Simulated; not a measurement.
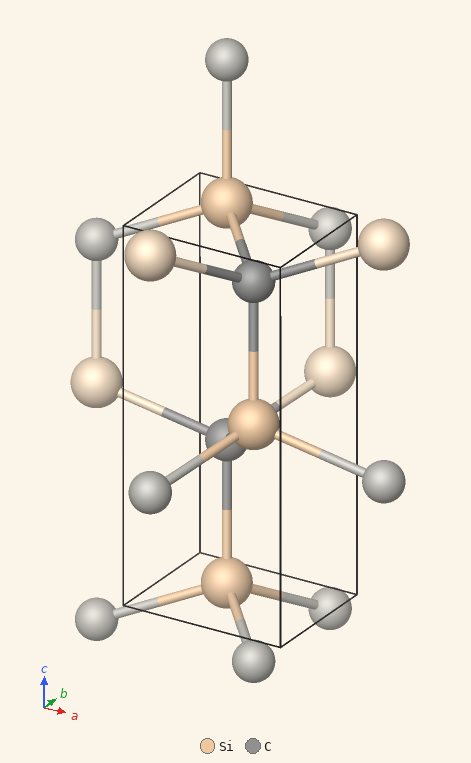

Ball-and-stick drawing of the structure, looking slightly off an axis. Atoms at the boundary of the simulation cell (the box) are drawn once for each face, edge or corner they touch. Atoms just outside the outline that bond to atoms inside are added, in fainter colours.

```xyz
4
Lattice="3.0918 0.0000 0.0000 -1.5459 2.6775 0.0000 0.0000 0.0000 5.0740" Properties=species:S:1:pos:R:3 pbc="T T T"
Si    0.0000    1.7850    0.0232
Si    1.5459    0.8925    2.5602
C     0.0000    1.7850    1.9303
C     1.5459    0.8925    4.4674
```

The numbers come from DFT PBEsol, scalar-relativistic, plane waves, PAW, using a basis cut at 420 eV, k-point mesh 12×12×6, Gaussian smearing of 0.02 eV, no spin polarisation.

Question: What net charge does each kind of atom have (Bader)?

Answer: Si +2.74 e; C -2.74 e.

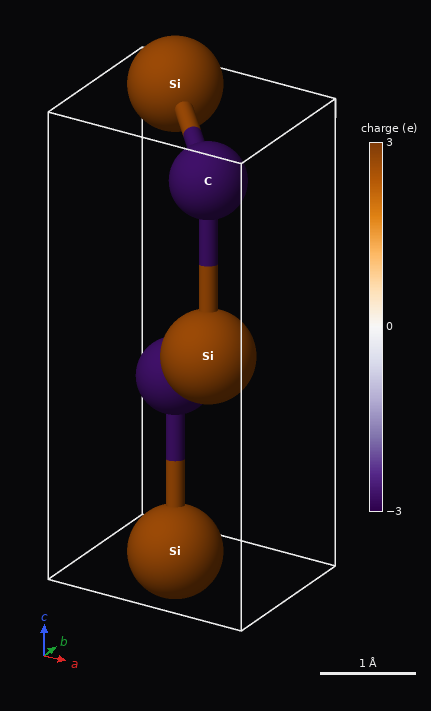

The atoms coloured by those charges.

The cell started as a structure as deposited in the Crystallography Open Database. Earlier steps of the study, as a rule a relaxation of our own, may have changed the cell and positions, so they can lie some per cent off the listed ones. It was run through an electronic-structure code as a DFT input.

A run of the PBEsol single point behind this (4 atoms in its input) took 84 s on one thread of Intel Xeon at 2.7 GHz, with a peak memory of 0.38 GiB. The command was `dft run input.yaml --threads 1 --pin off --max-ram 2560MiB --backend cpu --events-out ev --progress --plain --runs-dir out`. The host was shared with other jobs. The program was a development build.
